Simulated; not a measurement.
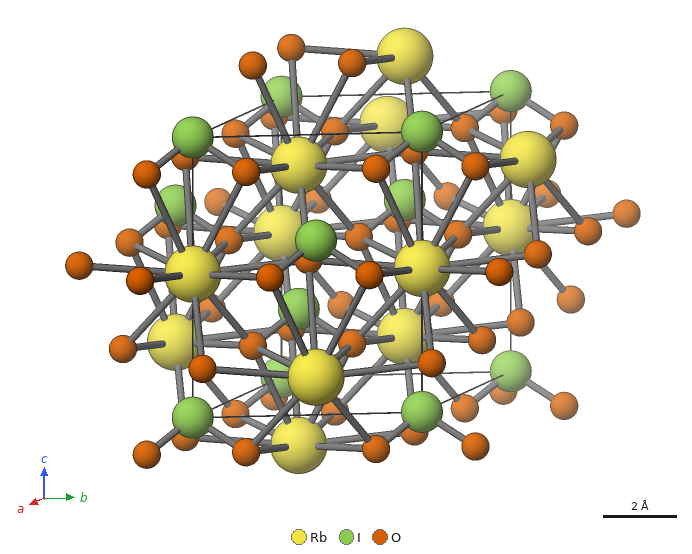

Shown here is a ball-and-stick view of the crystal, taken slightly off an axis. Lines trace the edges of the conventional unit cell. Bonded atoms from the next cells complete the picture.

RbIO3, space group R3m (No. 160), a = 6.404 Å, b = 6.404 Å, c = 7.908 Å, α = 90.00°, β = 90.00°, γ = 120.00°. Starting structure: a structure listed in the Materials Project. Earlier steps of the study, as a rule a relaxation of our own, may have changed the cell and positions, so they can lie some per cent off the listed ones. It went into a calculation with the program.

This one geometry was computed with an electronic-structure code (DFT, plane waves, PAW) at three levels of theory: r2SCAN, HSE06 and PBE. It was relaxed beforehand with r2SCAN.

Which level gives the highest pressure at this volume, and what does that say about its equilibrium volume?

Highest: PBE (3.5 GPa), which points to the largest equilibrium volume. Lowest, with the smallest volume: HSE06 (-0.8 GPa). Levels within 0.5 GPa of each other can't be told apart.

How does the band gap change with the level of theory?

PBE: a gap of 2.89 eV, direct; r2SCAN: a gap of 3.23 eV, direct; HSE06: a gap of 3.98 eV, direct.

Collect the results in a table.

| level | cutoff (eV) | k-mesh of the run's cell | gap (eV) | pressure (GPa) |
| --- | --- | --- | --- | --- |
| r2SCAN | 500 | 6×6×6 | 3.23 | 0.0 |
| HSE06 | 420 | 4×4×4 | 3.98 | -0.8 |
| PBE | 420 | 6×6×6 | 2.89 | 3.5 |

Gaps are taken on the k-mesh or band path of each run.

Wall times with 5 atoms in the input: PBE single point, 2.5 s; r2SCAN single point, 6.7 s; HSE06 single point, 45 s. They ran on 4 threads of Arm Neoverse V2. Launch command: `dft run input.yaml --threads 4 --pin off --max-ram 4608MiB --backend cpu --events-out ev --progress --plain --runs-dir out`. The times give a sense of scale, and aren't a controlled comparison. The hosts were shared with other jobs. The program was a development build.
